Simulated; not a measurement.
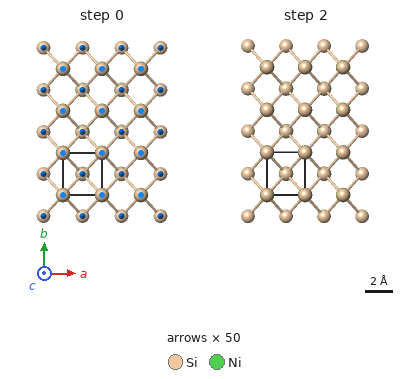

The structure of a crystal of SiNi (set up in Pmmn) before (left) and after (right) a relaxation, at one scale. The blue arrows give the displacements (the part carried along by the change of the cell is left out), magnified 50 times.

The picture is a ball-and-stick view of the cell of the calculation, repeated 2 × 3 × 1 with one cell outlined, seen along the c axis.

Case: volume × 0.88, shape and atoms relaxed.

Computed with DFT PBE, scalar-relativistic, plane waves, PAW.

The input:
```yaml
crystal:
  lattice:
    - [2.9043271751, 0.0, 0.0]
    - [0.0, 3.132546445, 0.0]
    - [0.0, 0.0, 4.534702766]
  atoms:
    - { symbol: Si, position: [0.5, 0.5, 0.8439481022] }
    - { symbol: Si, position: [0.0, 0.0, 0.1560518978] }
    - { symbol: Ni, position: [0.5, 0.5, 0.3433149092] }
    - { symbol: Ni, position: [0.0, 0.0, 0.6566850908] }
basis:
  ecutwfc: 420
kpoints:
  mp_grid: { grid: [14, 12, 10] }
hamiltonian:
  xc: pbe
scf:
  occupations: { method: gaussian, width: 0.1 }
output:
  forces: true
  stress: true
  eigenvalues: true
relax:
  adjacent_minimum: "off"
  f_tol: 0.01
  max_steps: 30
  cell: { stress_tol: 0.1, fix: [volume] }
```

Command:
```bash
dft run input.yaml --threads 1 --pin off --max-ram 2560MiB --backend cpu --events-out ev --progress --plain --runs-dir out
```

### Summarise the run.

The run was cut off at its time limit before it had confirmed the relaxation, so the last structure need not be the relaxed one. The largest moves relative to the cell, 0.018 Å, are those of Ni3 and Ni4. Ni3 goes along +c. Largest moves by element: Ni 0.018 Å, Si 0.015 Å. The drawn cell changes at constant volume: a 2.904 → 2.833 Å (−2.5 %), b 3.133 → 3.171 Å (+1.2 %), c 4.535 → 4.592 Å (+1.3 %). Among the contacts that change: Si1–Ni3 2.264 → 2.296 Å, Si1–Si2 2.562 → 2.547 Å, Si1–Ni4 2.298 → 2.306 Å. Among the angles between lasting bonds that change: Si2–Ni3–Si2 78.4° → 75.8°, Si2–Ni3–Si2 136.6° → 134.4°. The space group stays Pmmn (No. 59). After 2 geometry steps the energy has fallen by 7.3 meV per atom. Largest force component: 0.31 eV/Å at the start, 0.06 eV/Å at the end. The pressure goes from 30.43 to 28.27 GPa. The run took of the order of 100 core-seconds on a shared host.
